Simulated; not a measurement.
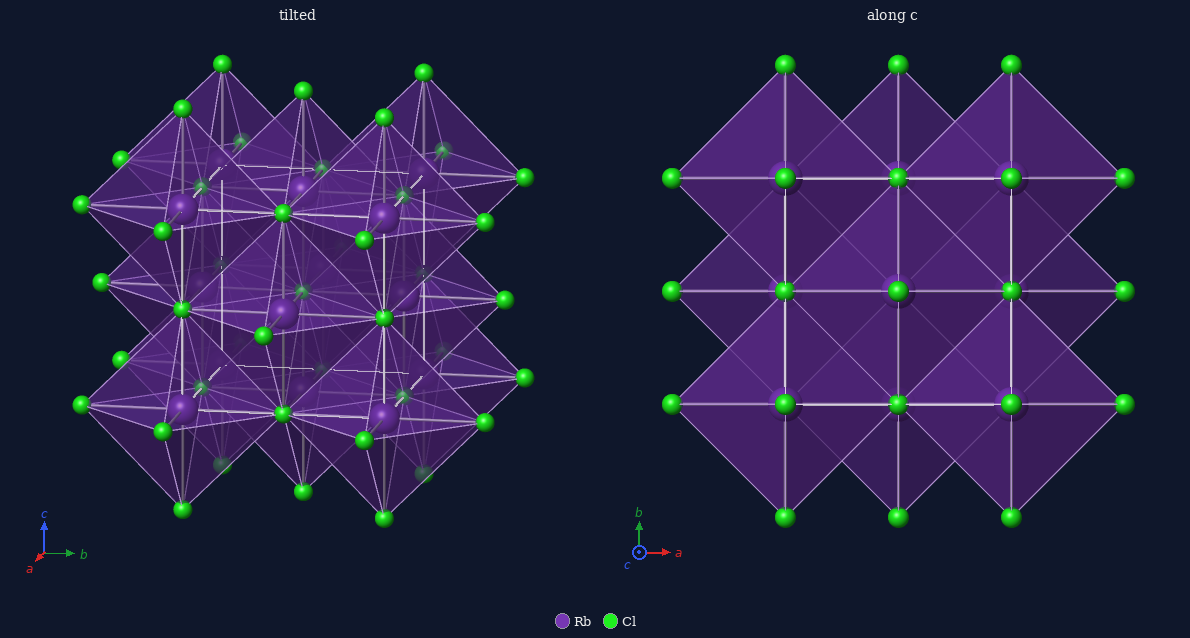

The image is a polyhedral drawing of a crystal, viewed slightly off an axis and along the c axis. The box is the conventional unit cell; atoms on or close to its faces, edges and corners are drawn wherever they repeat. A few atoms beyond the faces are included.

RbCl, space group Fm-3m (No. 225), a = 6.70 Å, b = 6.70 Å, c = 6.70 Å, α = 90.00°, β = 90.00°, γ = 90.00°.

All computed values are from DFT PBE, scalar-relativistic, plane waves, PAW. Settings: a kinetic-energy cutoff of 420 eV, k-points about 0.27 Å⁻¹ apart, Gaussian smearing of 0.02 eV, no spin polarisation.

Metal or not?

An insulator at this level, with a gap of 4.84 eV on the k-mesh (the true edges may lie between mesh points, so the gap can be somewhat smaller).

The model was built from a structure as deposited in the Crystallography Open Database. Earlier steps of the study may have refined or changed the cell and positions. It went into a calculation with the program.

Time and hardware: the run behind this (2 atoms in its input, 3 SCF iterations) took 2 s of wall time on one thread of Arm Neoverse V1. The host was shared with other jobs. The program was a development build.
